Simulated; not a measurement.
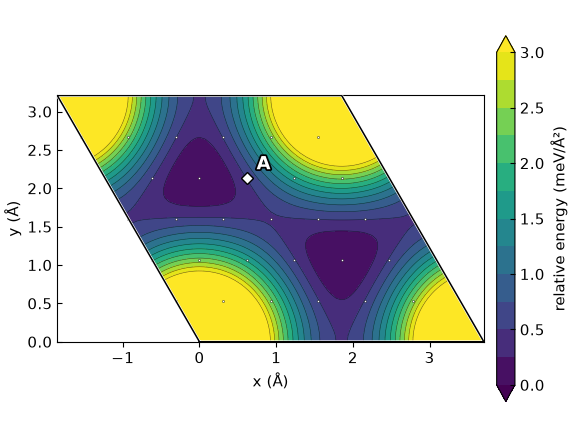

A bilayer of two PtSe₂ sheets (1T type), the upper one turned by 180 degrees about the normal (6 atoms in the cell). The upper layer of a bilayer is slid over the lower one; relaxed at each slide: nothing; the origin of the map has Se4 above Se3; the distance between the facing planes is held at 3.51 Å. Places are given modulo a cell vector. The map is drawn in real space over the plane of the slide. Grid: 6 × 6 points; 7 points were computed and 29 follow by symmetry. Energies: meV/Å², counted from the lowest grid point. At a held distance the lowest stacking need not be the one that binds best once the distance relaxes. Computed with DFT PBE+D3(BJ), scalar-relativistic, plane waves, PAW. Settings: cutoff 420 eV, k-mesh 9×9×1, gaussian smearing 0.05 eV, no spin polarisation.

The picture shows filled contours, dots at the grid points, the outline of one cell of the plane, one colour for all values above the top of the scale, the point A. Between grid points the surface is interpolated.

**Is A at rest? If not, where is it pushed?**

A, at (3/6, 4/6) of the cell vectors, is not a stationary point. The computed force is 0.022 eV/Å in the plane, pointing down and left in the picture (components −0.019 and −0.012 eV/Å, for the cell of 11.90 Å², or 1.9 meV/Å² for each Å).

PAW datasets: the set soft_1.

A run of the calculation behind this (6 atoms in its input) took 2.5 min of wall time on 2 threads of Intel Xeon Platinum 8375C (Ice Lake). Command: `dft run input.yaml --threads 2 --pin off --max-ram 6144MiB --backend cpu --events-out ev --progress --plain --runs-dir out`. The host was shared with other jobs. The program was a development build.
